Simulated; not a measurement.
**TiAl: a changed input and its effect**

System: TiAl (2 atoms in the cell).
Method of run 1: DFT r2SCAN, scalar-relativistic, plane waves, PAW, no spin polarisation.

The structure derives from a Materials Project entry. Text and figures count atoms from 1; the logs count them from 0 in places.

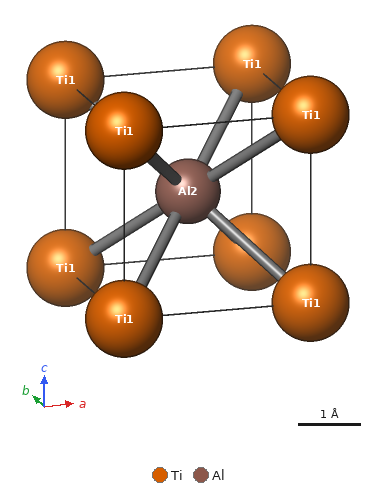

Fig. 1: The starting structure (ball-and-stick view of the cell of the calculation, seen slightly off an axis; atoms are numbered from 1 in the order of the input). Near neighbours in the crystal (not all of them lie inside the picture): Ti has 8 Al at 2.75 Å; Al has 8 Ti at 2.75 Å.

The input, run 1:
```yaml
crystal:
  lattice:
    - [3.179064, 0.0, 0.0]
    - [0.0, 3.179064, 0.0]
    - [0.0, 0.0, 3.179064]
  atoms:
    - { symbol: Ti, position: [0.0, 0.0, 0.0] }
    - { symbol: Al, position: [0.5, 0.5, 0.5] }
basis:
  ecutwfc: 500
kpoints:
  mp_grid: { grid: [18, 18, 18] }
hamiltonian:
  xc: r2scan
scf:
  occupations: { method: gaussian, width: 0.1 }
output:
  forces: true
  stress: true
  eigenvalues: true
relax:
  adjacent_minimum: "off"
  f_tol: 0.01
  max_steps: 80
  cell: { stress_tol: 0.05 }
```

Launched with:
```bash
dft run input.yaml --threads 1 --pin off --max-ram 2560MiB --backend cpu --events-out ev --progress --plain --runs-dir out
```

Hardware: 1 thread of Intel Xeon @ 2.50GHz (Skylake/Cascade Lake), 192 GiB of memory available, shared host.

Output, shortened to warnings, some set-up lines, iterations and results (run 1):
```
Basis set: ecut = 500 eV, 799 PW (Γ), exchange–correlation on 96×96×96 points (64 copies of the dense FFT grid, shifted against one another)
Symmetry: 48 space group operations
k-points: 220 of 5832
Initial density: superposition of atomic densities (neutral atoms: chi_scale 0, normalization atom), corrected by the library's trained network
[...]
SCF iter   1: F=—  HF=-3045.375164 eV  |F-HF|=—  |Δ(HF+E_count)|=         —  Δρ=9.15e-3  dr2=1.54e-2  dr2_τ=1.75e-2  ethr=1.77e-3  ⟨swp⟩=5.0  Hψ=13439  notcnv=0
SCF iter   2: F=—  HF=-3045.410342 eV  |F-HF|=—  |Δ(HF+E_count)|=   3.52e-2  Δρ=5.18e-3  dr2=5.57e-3  dr2_τ=3.03e-4  ethr=1.02e-4  ⟨swp⟩=2.0  Hψ=6766  notcnv=0  defer=48
SCF iter   3: F=—  HF=-3045.410655 eV  |F-HF|=—  |Δ(HF+E_count)|=   3.13e-4  Δρ=2.57e-3  dr2=1.91e-3  dr2_τ=7.01e-5  ethr=3.72e-5  ⟨swp⟩=2.0  Hψ=3315  notcnv=0  defer=48
SCF iter   4: F=—  HF=-3045.410521 eV  |F-HF|=—  |Δ(HF+E_count)|=   1.34e-4  Δρ=5.58e-4  dr2=8.08e-5  dr2_τ=1.13e-5  ethr=1.27e-5  ⟨swp⟩=2.9  Hψ=4202  notcnv=0  defer=48
SCF iter   5: F=—  HF=-3045.410520 eV  |F-HF|=—  |Δ(HF+E_count)|=   1.09e-6  Δρ=1.67e-4  dr2=4.02e-6  dr2_τ=1.89e-7  ethr=5.39e-7  ⟨swp⟩=2.6  Hψ=3761  notcnv=0  defer=48
[... 18 lines ...]
SCF iter   3: F=—  HF=-3045.411152 eV  |F-HF|=—  |Δ(HF+E_count)|=   2.02e-8  Δρ=7.01e-6  dr2=4.30e-9  dr2_τ=2.17e-9  ethr=5.43e-10  ⟨swp⟩=2.7  Hψ=4019  notcnv=0
SCF iter   4: F=—  HF=-3045.411152 eV  |F-HF|=—  |Δ(HF+E_count)|=   3.83e-9  Δρ=9.16e-7  dr2=5.60e-11  dr2_τ=3.81e-11  ethr=2.87e-11  ⟨swp⟩=2.4  Hψ=4034  notcnv=0
SCF iter   5: F=-3045.411152 eV  HF=-3045.411152 eV  |F-HF|=3.18e-12  |Δ(HF+E_count)|=  1.01e-10  Δρ=1.34e-7  dr2=1.73e-12  dr2_τ=3.77e-13  ethr=1.00e-12  ⟨swp⟩=4.8  Hψ=8866  …
SCF 4 converged in 5 iterations: F = -3045.411152 eV  dr2 = 1.73e-12
relax step   4: F+E_penalty+E_count = -3045.41115155 eV  Δ(F+E_penalty+E_count) = +7.145e-5 eV  max|allowed force component| = 8.217e-32 eV/Å  Δτ_max = 0.0000 Å  P = -0.007 …
basis re-selected at this cell: Δ(F+E_penalty+E_count) = +7.145e-5 eV, ΔP = -0.001 GPa vs the last step (what re-selecting the basis moved, of the pressure what is left beyond the Pulay correction that the steps carried, after the strain that the cell walked since its last selection, with what the …
SCF converged after 5 iterations
Free energy (F): -3045.411152 eV
Harris-Foulkes:  -3045.411152 eV  (|F-HF|=3.18e-12)
Internal energy: -3045.401430 eV  (E = F + TS)
E sigma→0 (E₀):  -3045.406291 eV
Entropy (-TS):   -0.009721 eV (-4.861 meV/atom)
Fermi energy:    11.611969 eV
--- Per-component energies (eV) ---
  E_band       = -174.904228
  E_kinetic    = 297.154089
  E_local      = -1014.397723  (includes V_loc(G=0)·N_el)
  E_nonlocal   = 18.013196
  E_hartree    = 431.626937
  E_xc         = -130.319965
  E_vxc        = -164.776595  (∫ρ·V_xc dr)
  E_paw        = -1530.565248  (= ΣΔE_a)
  E_vpaw       = -184.468533  (= ΣTr[D̂ρ^β])
  E_aug_tail   = 0.000092  (compensation charges beyond the density's cutoff)
  E_vtau       = 10.317354  (kinetic-family band-sum trace: ∫τ·v_τ [+ j·A + Jᵃ·Aᵃ] dr)
  E_ewald      = -1116.599244
  E_core_change = -0.313565  (= ΣΔE_core)
  E_smearing   = -0.009721  (= −TS)
  E_closure    = 0.000000  (closes the sum)
  Σ components = -3045.411152   (vs F -3045.411152, Δ=0.00e0)
--- Forces (eV/Å), atoms counted from 1 ---
  atom   1  Ti    -0.00000000    -0.00000000     0.00000000
  atom   2  Al     0.00000000    -0.00000000    -0.00000000
  max |Σ_I F_I| component: 9.86e-32 eV/Å
--- Stress (GPa, compression-positive) ---
       -0.007036      -0.000000      -0.000000
       -0.000000      -0.007036      -0.000000
       -0.000000      -0.000000      -0.007036
  P = ⅓ Tr σ = -0.0070 GPa (-0.070 kbar)
--- Relaxed structure (3 steps of the walk, 3 accepted, 1 SCFs on fresh bases) ---
  F+E_penalty+E_count = -3045.41115155 eV   max|allowed force component| = 8.217e-32 eV/Å   (the final SCF, on the basis selected at the relaxed cell)
  cell:  # Å, volume = 31.8978 Å³
    - [3.1714183435906054, 9.62964972193618e-35, -9.62964972193618e-35]
    - [1.6049416203226964e-34, 3.1714183435906054, -1.6049416203226965e-35]
    - [9.62964972193618e-35, -1.6049416203226965e-35, 3.1714183435906054]
  atoms:
    - { symbol: Ti, position: [5.048472192829981e-36, 3.4708246325706186e-36, 3.786354144622495e-36] }
[...]
```

For run 2 the input was changed thus:
```diff
+  precision: f64
+  hubbard: { sites: [{ species: Ti, l: d, u_eff: 4.0 }], double_counting: fll }
+  eigensolver: { kind: davidson }
```

Predict how the results change.

The total energies belong to different models, so their difference says nothing on which is more stable or more accurate. The volume per atom goes from 15.95 to 16.61 Å³. The SCF takes 31 iterations over all geometry steps against 20. On the same kind of shared host run 2 took about 2.3 times as long. The two runs start from different initial densities, which also moves the count.

Output, shortened to warnings, some set-up lines, iterations and results (run 2):
```
Basis set: ecut = 500 eV, 799 PW (Γ), exchange–correlation on 96×96×96 points (64 copies of the dense FFT grid, shifted against one another)
Symmetry: 48 space group operations
k-points: 220 of 5832
Initial density: superposition of atomic densities (chi_scale 0.1, normalization cell, long waves kept (reshape's long-wave potential 0.00 eV rms))
[...]
SCF iter   1: F=—  HF=-3041.447795 eV  |F-HF|=—  |Δ(HF+E_count)|=         —  Δρ=7.16e-2  dr2=2.01e0  dr2_τ=4.44e-2  ethr=1.34e-2  ⟨swp⟩=2.3  Hψ=13291  notcnv=0
SCF iter   2: F=—  HF=-3041.234375 eV  |F-HF|=—  |Δ(HF+E_count)|=   2.13e-1  Δρ=2.56e-2  dr2=1.51e-1  dr2_τ=2.40e-2  ethr=1.02e-3  ⟨swp⟩=3.2  Hψ=12731  notcnv=0  defer=46
SCF iter   3: F=—  HF=-3041.426050 eV  |F-HF|=—  |Δ(HF+E_count)|=   1.92e-1  Δρ=1.67e-2  dr2=5.38e-2  dr2_τ=2.49e-3  ethr=1.01e-3  ⟨swp⟩=3.1  Hψ=5576  notcnv=0  defer=11
SCF iter   4: F=—  HF=-3041.563342 eV  |F-HF|=—  |Δ(HF+E_count)|=   1.37e-1  Δρ=3.35e-3  dr2=1.37e-3  dr2_τ=1.11e-4  ethr=3.59e-4  ⟨swp⟩=4.7  Hψ=8213  notcnv=0  defer=13
SCF iter   5: F=—  HF=-3041.570024 eV  |F-HF|=—  |Δ(HF+E_count)|=   6.68e-3  Δρ=1.02e-3  dr2=2.27e-4  dr2_τ=1.45e-5  ethr=9.16e-6  ⟨swp⟩=4.0  Hψ=6086  notcnv=0  defer=11
[... 31 lines ...]
SCF iter   5: F=—  HF=-3041.582858 eV  |F-HF|=—  |Δ(HF+E_count)|=   1.51e-9  Δρ=8.14e-7  dr2=2.72e-10  dr2_τ=1.46e-11  ethr=2.14e-12  ⟨swp⟩=4.4  Hψ=6435  notcnv=0
SCF iter   6: F=—  HF=-3041.582858 eV  |F-HF|=—  |Δ(HF+E_count)|=  2.18e-11  Δρ=2.23e-7  dr2=2.13e-11  dr2_τ=3.35e-13  ethr=1.81e-12  ⟨swp⟩=3.1  Hψ=4638  notcnv=0  defer=1
SCF iter   7: F=-3041.582858 eV  HF=-3041.582858 eV  |F-HF|=1.82e-12  |Δ(HF+E_count)|=    0.00e0  Δρ=6.08e-8  dr2=1.56e-12  dr2_τ=2.60e-14  ethr=1.00e-12  ⟨swp⟩=2.1  Hψ=4345  …
SCF 5 converged in 7 iterations: F = -3041.582858 eV  dr2 = 1.56e-12
relax step   5: F+E_penalty+E_count = -3041.58285825 eV  Δ(F+E_penalty+E_count) = -3.568e-4 eV  max|allowed force component| = 1.643e-31 eV/Å  Δτ_max = 0.0000 Å  P = +0.009 …
basis re-selected at this cell: Δ(F+E_penalty+E_count) = -3.568e-4 eV, ΔP = +0.007 GPa vs the last step (what re-selecting the basis moved, of the pressure what is left beyond the Pulay correction that the steps carried, after the strain that the cell walked since its last selection, with what the …
SCF converged after 7 iterations
Free energy (F): -3041.582858 eV
Harris-Foulkes:  -3041.582858 eV  (|F-HF|=1.82e-12)
Internal energy: -3041.578149 eV  (E = F + TS)
E sigma→0 (E₀):  -3041.580504 eV
Entropy (-TS):   -0.004709 eV (-2.355 meV/atom)
Fermi energy:    11.405893 eV
--- Per-component energies (eV) ---
  E_band       = -184.241662
  E_kinetic    = 294.913012
  E_local      = -1030.684699  (includes V_loc(G=0)·N_el)
  E_nonlocal   = 17.393058
  E_hartree    = 434.982701
  E_xc         = -129.827533
  E_vxc        = -163.917059  (∫ρ·V_xc dr)
  E_hubbard    = 3.568844  (on-site DFT+U / exact-exchange correction)
  E_vhub       = 1.271954  (the Hubbard potential's part of the band-sum identity)
  E_paw        = -1529.941427  (= ΣΔE_a)
  E_vpaw       = -183.381400  (= ΣTr[D̂ρ^β])
  E_aug_tail   = 0.000089  (compensation charges beyond the density's cutoff)
  E_vtau       = 10.197929  (kinetic-family band-sum trace: ∫τ·v_τ [+ j·A + Jᵃ·Aᵃ] dr)
  E_ewald      = -1101.668630
  E_core_change = -0.313565  (= ΣΔE_core)
  E_smearing   = -0.004709  (= −TS)
  E_closure    = 0.000000  (closes the sum)
  Σ components = -3041.582858   (vs F -3041.582858, Δ=0.00e0)
--- Forces (eV/Å), atoms counted from 1 ---
  atom   1  Ti     0.00000000     0.00000000     0.00000000
  atom   2  Al    -0.00000000     0.00000000     0.00000000
  max |Σ_I F_I| component: 2.63e-31 eV/Å
--- Stress (GPa, compression-positive) ---
        0.008506      -0.000000      -0.000000
       -0.000000       0.008506       0.000000
       -0.000000       0.000000       0.008506
  P = ⅓ Tr σ = 0.0085 GPa (0.085 kbar)
Occupation matrices written to [file]
--- Relaxed structure (4 steps of the walk, 4 accepted, 1 SCFs on fresh bases) ---
  F+E_penalty+E_count = -3041.58285825 eV   max|allowed force component| = 1.643e-31 eV/Å   (the final SCF, on the basis selected at the relaxed cell)
  cell:  # Å, volume = 33.2124 Å³
    - [3.2143997115647296, 1.2839532962581572e-34, 2.5679065925163143e-34]
    - [2.5679065925163143e-34, 3.2143997115647296, 0.0]
[...]
```

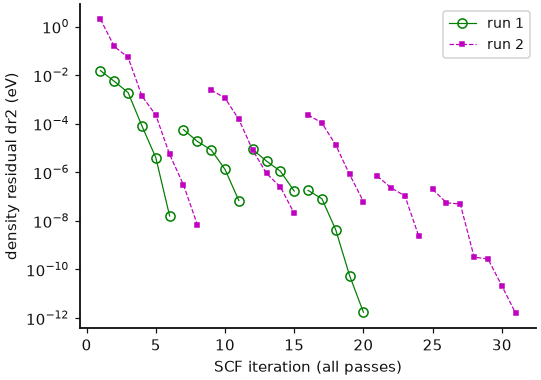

Fig. 2: Convergence of the two runs: density residual dr2 against the SCF iteration. A break in a curve parts two SCF passes. Run 1 takes 20 iterations in all, and run 2 takes 31.

The two runs side by side:

| quantity | run 1 | run 2 |
| --- | --- | --- |
| outcome | converged | converged |
| free energy per atom (eV) | −1522.7056 | −1520.7914 |
| energy per atom, smearing taken to zero (eV) | −1522.7031 | −1520.7903 |
| gap on the mesh (eV) | 0.00 | 0.00 |
| pressure (GPa) | −0.01 | 0.01 |
| volume per atom (Å³) | 15.95 | 16.61 |
| largest force (eV/Å) | 0.000 | 0.000 |
| SCF iterations | 20 | 31 |
| irreducible k-points | 220 | 220 |
| wall time (shared host) | 50 s | 1.9 min |
